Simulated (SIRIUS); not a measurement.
System: a slab of MoSe$_{2}$, 6 atoms in the cell.

```xyz
6
Lattice="3.3211 0.0000 0.0000 -1.6605 2.8761 0.0000 0.0000 0.0000 22.8938" Properties=species:S:1:pos:R:3 pbc="T T T"
Mo    0.0000    1.9174   19.5047
Mo    1.6605    0.9587    3.3891
Se    1.6605    0.9587   17.8517
Se    0.0000    1.9174    1.7345
Se    1.6605    0.9587   21.1594
Se    0.0000    1.9174    5.0421
```

Method: PBEsol, all-electron FP-LAPW, no spin polarisation, no spin-orbit coupling, 9×9×2 k mesh, Fermi-Dirac smearing of 0.05 eV (SIRIUS 7.12.0).

What will the band structure and density of states look like? The path is Γ–M–K–Γ.

The material is gapped. The gap along this path is 1.28 eV and indirect, from the valence-band top at Γ to the conduction-band bottom at K; the smallest direct gap is 1.40 eV, at K. The top valence level at Γ is a single band, not degenerate (spin aside). The top valence band spans 1.1 eV and the lowest conduction band 1.4 eV. The direct gaps are 1.40 eV at K, 2.53 eV at M and 2.69 eV at Γ.

Spin-orbit coupling is left out, which matters for Mo and Se. The spacing between the layers, which shifts such gaps, was taken as given. LDA, GGA and most meta-GGA functionals understate gaps.

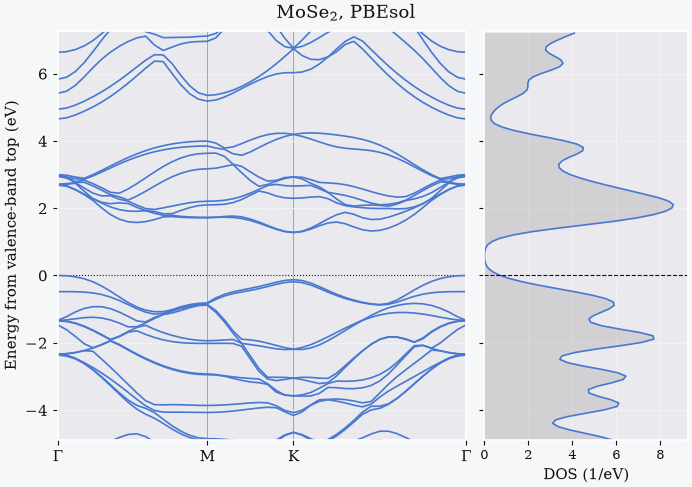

Band structure and density of states. Energies are counted from the top of the valence band. The DOS curve is built from the levels of the k mesh with Gaussians 0.55 eV wide, which also blur the band edges; ripples of that width can come from the mesh.

Time and hardware: the PBEsol band structure behind this (6 atoms in its input) took 45 min on one thread of Arm Neoverse V2. The host was shared with other jobs.
